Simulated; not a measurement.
## Run report: TiSi₅, single-point calculation

- system: TiSi₅ (6 atoms in the cell)
- method: DFT, PBE, dispersion d3bj, plane waves, PAW, spin-polarised

The structure derives from a Materials Project entry. Figures and captions count atoms from 1; the log counts them from 0 in places.

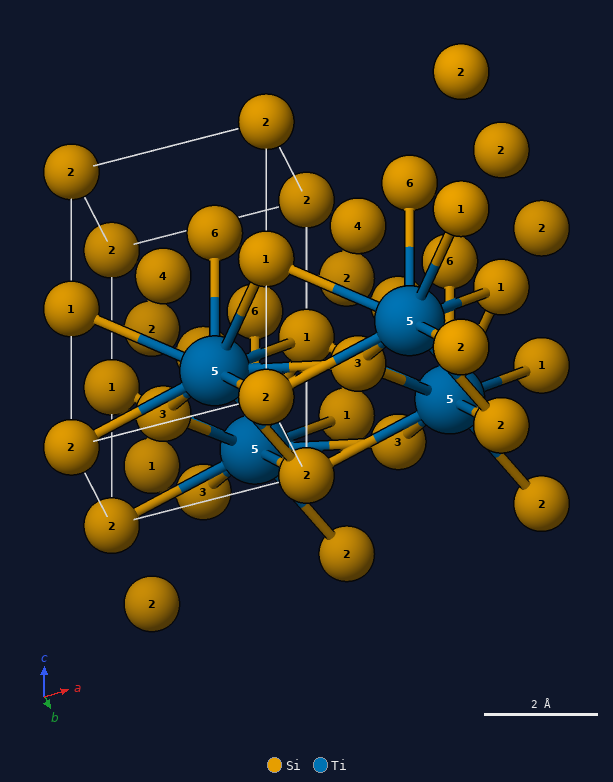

*The structure as given in the input (ball-and-stick view of the cell of the calculation, repeated 2 × 2 × 1, seen at an oblique angle; atoms are numbered from 1 in the order of the input).*

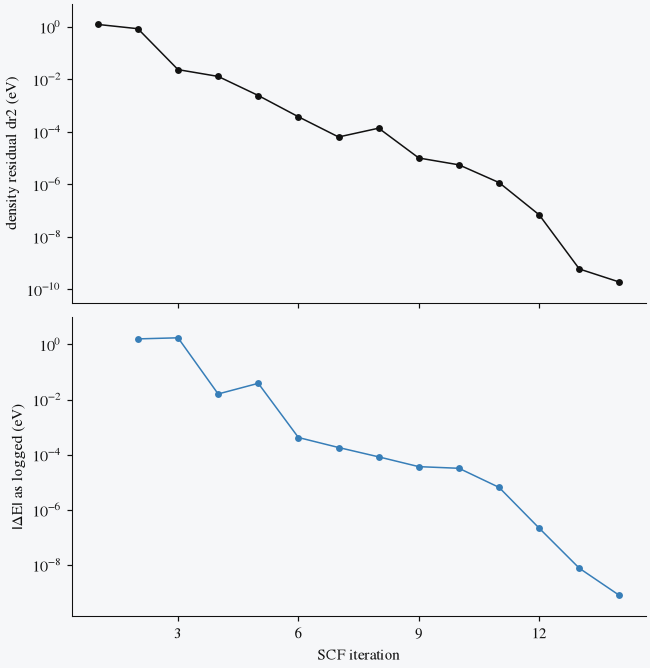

*Convergence of the self-consistent field: density residual dr2 and size of the energy change against the SCF iteration.*

The residual comes down, with one marked jump up, by a factor of about 2, at step 8.

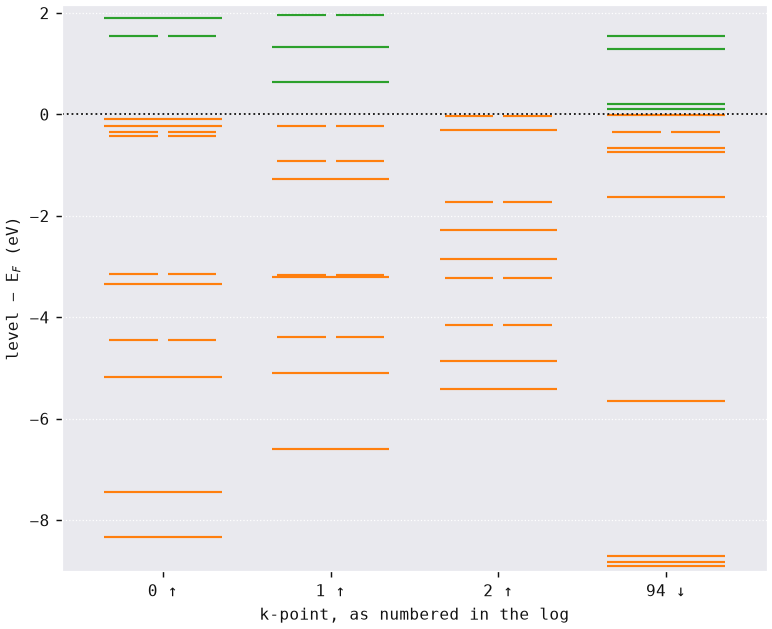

*Kohn–Sham levels near the Fermi level (dotted) at the few k-points that the log prints; levels within 0.02 eV of each other stand side by side.*

The system is metallic on the full mesh.

The input and output of the run follow.

Input
```yaml
crystal:
  lattice:
    - [2.2405178627, -3.8806907735, 0.0]
    - [-4.4810357254, 0.0, 0.0]
    - [0.0, 0.0, -5.1721549003]
  atoms:
    - { symbol: Si, position: [0.0, 1.0, 0.5010464755], spin: 0.2 }
    - { symbol: Si, position: [0.0, 1.0, -0.0010464755], spin: 0.2 }
    - { symbol: Si, position: [0.3333333333, 0.6666666667, 0.25], spin: 0.2 }
    - { symbol: Si, position: [0.3333333333, 0.6666666667, 0.75], spin: 0.2 }
    - { symbol: Ti, position: [0.6666666667, 0.3333333333, 0.25], spin: 0.2 }
    - { symbol: Si, position: [0.6666666667, 0.3333333333, 0.75], spin: 0.2 }
basis:
  ecutwfc: 420
  precision: f64
kpoints:
  mp_grid: { grid: [12, 12, 8] }
hamiltonian:
  xc: pbe
  dispersion: d3bj
scf:
  occupations: { method: gaussian, width: 0.1 }
  eigensolver: { kind: davidson }
output:
  forces: true
  eigenvalues: true
  stress: true
magnetization:
  spin_polarized: true
```

Run as:
```bash
dft run input.yaml --threads 1 --pin off --max-ram 2560MiB --backend cpu --events-out ev --progress --plain --runs-dir out
```

The program's output
```
Engine: dft, x86_64-unknown-linux-gnu
Pseudopotentials: kind: paw
Pseudopotential: Si, paw, valence charge 4, recommended cutoff 420 eV (normal), Si.paw
Pseudopotential: Ti, paw, valence charge 12, recommended cutoff 420 eV (normal), Ti.paw
Functional definition: PBE
  parameter kappa = 0.804
  parameter beta = 0.06672455060314922
  exchange = pbe_x(kappa = kappa, mu = beta*pi^2/3)
  correlation = pbe_c(beta = beta)
Crystal: 6 atoms, lattice volume = 89.941 Å³
Basis set: ecut = 420 eV, 1763 PW (Γ), exchange–correlation on 60×60×72 points (8 copies of the dense FFT grid, shifted against one another)
Bands: 23, of which v1, the nominal top of the filled ones, is band 16 counted from 1 (15 counted from 0)
Symmetry: 12 space group operations
Space group: P-6m2 (ITA 187), of the structure as read, at distance tolerance 4.5e-5 Å
Magnetic group: BNS 187.209 (UNI 1439), of the structure as read, at distance tolerance 4.5e-5 Å
k-points: 95 of 1152 (time reversal used)
Non-local potential: Si, projectors of the file, l = 0: 2, l = 1: 2, l = 2: 2
Non-local potential: Ti, projectors of the file, l = 0: 3, l = 1: 2, l = 2: 3, l = 3: 1
PAW form: soft (Blöchl's): semilocal exchange-correlation on the pseudo side does not see the compensation charge
PAW one-centre angular grid: Si, 110 points (default); XC on 64 Gauss nodes
PAW one-centre angular grid: Ti, 590 points (default); XC on 64 Gauss nodes
Initial density: superposition of atomic densities (chi_scale 0.1, normalization cell)
Starting moments: Σ|m| = 1.2 μB on 6 of 6 sites
Initial wavefunctions: pseudopotential atomic-orbital guess
Functional: x = pbe(κ = 0.804, μ = 0.2195149727645171), c = pbe(β = 0.06672455060314922)
iter 1 solved again at ethr=3.87e-3 eV; its pass at ethr=1.00e-1 eV (dr2=1.24e0 eV) is discarded
SCF iter   1: F=—  HF=-5676.334732 eV  |F-HF|=—  |Δ(HF+E_count)|=         —  Δρ=1.55e-2 (↑1.55e-2 ↓1.33e-2)  dr2=1.23e0  dr2_m=1.58e-2  M=0.492 μB ∫|m|=0.492 μB  β_m=0.30  ethr=3.87e-3  ⟨swp⟩=3.3  Hψ=24158  notcnv=0
Mixer restart at iter 1: flushing history
preconditioner: auto → Kerker (q_TF=auto, 2.297 Å⁻¹)  [metal: Δε(μ)=0.005 eV  Ē_g=7.067 eV  σ=0.100 eV  W_gap=0.03  n_scr=20 (ndim 8)  ℏωp=19.2 eV  f_vac=0.000  D(μ)=5.30/eV (n_scr^D=58)]
spin=Collinear: Kerker preconditioning applied to the charge; magnetization (m = ρ↑ − ρ↓) channel mixes plain (no charge-response kernel on spin).
SCF iter   2: F=—  HF=-5677.915433 eV  |F-HF|=—  |Δ(HF+E_count)|=    1.58e0  Δρ=1.21e-2 (↑1.21e-2 ↓1.05e-2)  dr2=8.45e-1  dr2_m=8.95e-3  M=0.457 μB ∫|m|=0.457 μB  β_m=0.60  ethr=3.84e-3  ⟨swp⟩=2.1  Hψ=8746  notcnv=0  defer=1
iter 3 solved again at ethr=7.01e-5 eV; its pass at ethr=2.64e-3 eV (dr2=2.24e-2 eV) is discarded
SCF iter   3: F=—  HF=-5679.644791 eV  |F-HF|=—  |Δ(HF+E_count)|=    1.73e0  Δρ=3.43e-3 (↑3.43e-3 ↓2.30e-3)  dr2=2.34e-2  dr2_m=8.44e-4  M=0.236 μB ∫|m|=0.247 μB  β_m=0.56  ethr=7.01e-5  ⟨swp⟩=3.5  Hψ=21814  notcnv=0  defer=11
SCF iter   4: F=—  HF=-5679.660651 eV  |F-HF|=—  |Δ(HF+E_count)|=   1.59e-2  Δρ=1.77e-3 (↑1.77e-3 ↓9.55e-4)  dr2=1.29e-2  dr2_m=3.61e-4  M=0.212 μB ∫|m|=0.227 μB  β_m=0.78  ethr=7.01e-5  ⟨swp⟩=4.0  Hψ=11298  notcnv=0  defer=2
SCF iter   5: F=—  HF=-5679.699366 eV  |F-HF|=—  |Δ(HF+E_count)|=   3.87e-2  Δρ=9.74e-4 (↑9.74e-4 ↓4.31e-4)  dr2=2.42e-3  dr2_m=2.33e-4  M=0.188 μB ∫|m|=0.198 μB  β_m=0.89  ethr=4.05e-5  ⟨swp⟩=4.2  Hψ=11672  notcnv=0  defer=8
SCF iter   6: F=—  HF=-5679.699785 eV  |F-HF|=—  |Δ(HF+E_count)|=   4.19e-4  Δρ=6.01e-4 (↑1.92e-4 ↓6.01e-4)  dr2=3.75e-4  dr2_m=1.10e-4  M=0.145 μB ∫|m|=0.155 μB  β_m=0.95  ethr=7.56e-6  ⟨swp⟩=4.6  Hψ=10076  notcnv=0  defer=3
SCF iter   7: F=—  HF=-5679.699966 eV  |F-HF|=—  |Δ(HF+E_count)|=   1.82e-4  Δρ=4.08e-4 (↑3.08e-4 ↓4.08e-4)  dr2=6.38e-5  dr2_m=1.04e-4  M=0.119 μB ∫|m|=0.127 μB  β_m=0.97  ethr=1.17e-6  ⟨swp⟩=4.1  Hψ=9085  notcnv=0
SCF iter   8: F=—  HF=-5679.700049 eV  |F-HF|=—  |Δ(HF+E_count)|=   8.33e-5  Δρ=3.71e-4 (↑3.71e-4 ↓1.14e-4)  dr2=1.38e-4  dr2_m=4.28e-5  M=0.084 μB ∫|m|=0.090 μB  β_m=0.99  ethr=1.99e-7  ⟨swp⟩=4.7  Hψ=12075  notcnv=0
SCF iter   9: F=—  HF=-5679.700086 eV  |F-HF|=—  |Δ(HF+E_count)|=   3.68e-5  Δρ=2.09e-4 (↑2.09e-4 ↓1.65e-4)  dr2=1.01e-5  dr2_m=2.80e-5  M=0.058 μB ∫|m|=0.062 μB  β_m=0.88  ethr=1.99e-7  ⟨swp⟩=4.4  Hψ=10692  notcnv=0  defer=1
SCF iter  10: F=—  HF=-5679.700118 eV  |F-HF|=—  |Δ(HF+E_count)|=   3.21e-5  Δρ=8.86e-5 (↑5.10e-5 ↓8.86e-5)  dr2=5.55e-6  dr2_m=3.63e-6  M=0.021 μB ∫|m|=0.022 μB  β_m=0.94  ethr=3.16e-8  ⟨swp⟩=5.1  Hψ=13498  notcnv=0
SCF iter  11: F=—  HF=-5679.700125 eV  |F-HF|=—  |Δ(HF+E_count)|=   6.51e-6  Δρ=2.40e-5 (↑5.65e-6 ↓2.40e-5)  dr2=1.17e-6  dr2_m=1.26e-7  M=0.003 μB ∫|m|=0.004 μB  β_m=0.97  ethr=1.73e-8  ⟨swp⟩=4.6  Hψ=12138  notcnv=0
SCF iter  12: F=—  HF=-5679.700125 eV  |F-HF|=—  |Δ(HF+E_count)|=   2.16e-7  Δρ=3.29e-6 (↑3.27e-6 ↓3.29e-6)  dr2=6.92e-8  dr2_m=1.58e-10  M=-0.000 μB ∫|m|=0.000 μB  β_m=0.94  ethr=3.65e-9  ⟨swp⟩=3.8  Hψ=9839  notcnv=0
SCF iter  13: F=—  HF=-5679.700125 eV  |F-HF|=—  |Δ(HF+E_count)|=   7.62e-9  Δρ=3.61e-7 (↑2.78e-7 ↓3.61e-7)  dr2=6.01e-10  dr2_m=2.89e-11  M=-0.000 μB ∫|m|=0.000 μB  β_m=0.97  ethr=2.16e-10  ⟨swp⟩=4.2  Hψ=9492  notcnv=0
SCF iter  14: F=-5679.700125 eV  HF=-5679.700125 eV  |F-HF|=1.56e-10  |Δ(HF+E_count)|=  7.86e-10  Δρ=1.53e-7 (↑1.53e-7 ↓1.53e-7)  dr2=1.91e-10  dr2_m=3.69e-12  M=-0.000 μB ∫|m|=0.000 μB  ethr=1.88e-12  ⟨swp⟩=4.9  Hψ=12428  notcnv=0
SCF 1 converged in 14 iterations: F = -5679.700125 eV  dr2 = 1.91e-10
  Residual-converged pass: ⟨swp⟩=1.1  Hψ=4401  notcnv=0  max |occ|·‖R‖ = 6.6e-6 eV (tolerance 6.7e-6 eV)  dr2=1.91e-10  dr2_m=3.69e-12  dr2_onsite=4.58e-12  max |Δocc| = 1.0e-9
  greatest PAW one-centre occupation: 0.999 electrons in one spin orbital (limit 2), on the Ti atom at site 4 (counted from 0), in its partial waves of l = 0
WARN: the starting moments were not kept: the SCF closed with an absolute magnetisation of 2.8e-5 μB, where they sum to 1.2 μB in size (6 sites). That is at most 0.1 of that sum. Measured as dr2_m measures the in/out step, that magnetisation stands 1.5e-10 eV from none, at or under the dr2_threshold of 1.0e-7 eV: it is no larger than a step whose dr2_m would equal this threshold. The system may hold no moment; this SCF shows only that its start led to no more than that. To try another start: raise the starting moments (crystal.atoms[].spin, magnetization.per_species, magnetization.initial_magnetization, or on a non-collinear deck that types none of these the spinor_matrix: blocks that start its atoms; where the total moment is fixed, keep their sum and leave initial_magnetization as it is; typed ones take the place of any that the run laid by itself, positive ones on a crystal's lanthanoids without a Hubbard term where scf.initial_density.shell_occupations: [] is typed) or, if the notice of its spin-set hold's release reads "site moments contracting" or "site moments show no strong build", lengthen the hold (scf.mixing.spin_hold: { on: { confirm: 4 } }). Each may lead to a state that holds a moment. A second SCF, from the converged charge density, with the starting moments and any scf.initial_density.shell_occupations laid on it anew, would have followed, and was not run: the deck does not ask for one (magnetization.retry_lost_moments is false, the default). To let it run, set magnetization.retry_lost_moments: true and run the deck again, where that key's refused combinations let it; where memory then withholds it, that run's warning says so.
SCF converged after 14 iterations
Magnetization: -0.0000 μB (16.0000 up, 16.0000 down)
Absolute magnetization: 0.0000 μB (∫|ρ↑−ρ↓|, with the PAW one-centre terms)
Spin contamination: 0.0000 ħ² per cell (⟨S²⟩ above its minimum at these occupations)
Per-site moments (μB) at R_I (Å): [(-7.277388143518284e-7, 1.0622916081439455), (-7.277388142888768e-7, 1.0622916081439455), (-2.1792144571447123e-6, 1.0667569481868748), (-6.854974751120861e-7, 1.0667569481868748), (-1.4056533292544782e-5, 1.0667569481868748), (-2.5440099025187223e-7, 1.0667569481868748)]
Free energy (F): -5679.700125 eV
Harris-Foulkes:  -5679.700125 eV  (|F-HF|=1.56e-10)
Internal energy: -5679.672368 eV  (E = F + TS)
E sigma→0 (E₀):  -5679.686247 eV
Entropy (-TS):   -0.027757 eV (-4.626 meV/atom)
Fermi energy:    10.956346 eV
--- Per-component energies (eV) ---
  E_band       = -75.046348
  E_kinetic    = 477.991731
  E_local      = -1190.678351  (includes V_loc(G=0)·N_el)
  E_nonlocal   = 136.171454
  E_hartree    = 522.030058
  E_xc         = -377.617154
  E_vxc        = -361.195600  (∫ρ·V_xc dr)
  E_paw        = -3609.094277  (= ΣΔE_a)
  E_vpaw       = -181.395501  (= ΣTr[D̂ρ^β])
  E_aug_tail   = 0.000178  (compensation charges beyond the density's cutoff)
  E_ewald      = -1635.741108
  E_disp       = -2.734898  (pairwise vdW)
  E_smearing   = -0.027757  (= −TS)
  E_closure    = -0.000000  (closes the sum)
  Σ components = -5679.700125   (vs F -5679.700125, Δ=0.00e0)
--- Forces (eV/Å), atoms counted from 1 ---
  atom   1  Si    -0.00000000    -0.00000000    -0.00433516
  atom   2  Si    -0.00000000    -0.00000000     0.00433516
  atom   3  Si    -0.00000000     0.00000000     0.00000000
  atom   4  Si     0.00000000     0.00000000     0.00000000
  atom   5  Ti    -0.00000000    -0.00000000     0.00000000
  atom   6  Si     0.00000000     0.00000000     0.00000000
  max |Σ_I F_I| component: 1.92e-16 eV/Å
--- Stress (GPa, compression-positive) ---
       -4.957074       0.000000       0.000000
        0.000000      -4.957074       0.000000
        0.000000       0.000000      -4.994064
  P = ⅓ Tr σ = -4.9694 GPa (-49.694 kbar)
--- Band table (eV; the first three rows and the last of 190) ---
  k-point 0 ↑: bands = ["-45.5576", "-21.9073", "-21.8573", "-21.8573", "-2.3211", "2.6247", "3.5182", "5.7692", "6.4986", "6.4986", "7.6084", "7.8050", "7.8050", "10.5297", "10.5297", "10.6010", "10.6010", "10.7311", "10.8691", "12.5073", "12.5073", "12.8491", "13.1637"]
  k-point 1 ↑: bands = ["-45.5576", "-21.9076", "-21.8573", "-21.8573", "-2.2423", "1.8637", "4.3603", "5.8512", "6.5731", "6.5731", "7.7458", "7.7839", "7.7839", "9.6788", "10.0272", "10.0272", "10.7337", "10.7337", "11.5886", "12.2768", "12.9100", "12.9100", "14.0074"]
  k-point 2 ↑: bands = ["-45.5576", "-21.9083", "-21.8573", "-21.8573", "-2.0140", "0.9075", "5.5402", "6.0962", "6.7935", "6.7935", "7.7349", "7.7349", "8.1111", "8.6835", "9.2355", "9.2355", "10.6508", "10.9253", "10.9253", "13.2166", "13.2166", "13.4106", "14.1041"]
  k-point 94 ↓: bands = ["-45.5573", "-21.9081", "-21.8638", "-21.8632", "1.4475", "1.4608", "2.0516", "2.1326", "2.2466", "5.3112", "9.3299", "10.2131", "10.3015", "10.6036", "10.6165", "10.9471", "11.0628", "11.1677", "12.2372", "12.5102", "14.6138", "14.6365", "14.7056"]
```

Results in brief

- outcome: converged
- space group (tolerance 0.01 Å): P-6m2 (187)
- electrons treated: 32
- free energy: −5679.7001 eV
- Fermi energy: 10.956 eV
- gap on the k-point mesh: none (metallic)
- net moment of the cell: 0.00 μB
- integrated absolute moment: 0.00 μB
- pressure: −4.97 GPa
- largest force (length of the vector): 0.004 eV/Å
- hardware: 1 thread of Intel Xeon (Granite Rapids), 128 GiB of memory available, shared host
- wall time: 38 s
- peak memory: 0.49 GiB

Remarks

Settings noted for this run: scf.eigensolver.kind set to davidson; basis.precision set to f64; magnetization set to {"spin_polarized": true}; hamiltonian.dispersion set to d3bj. Warnings of the run: starting moments were lost or changed.
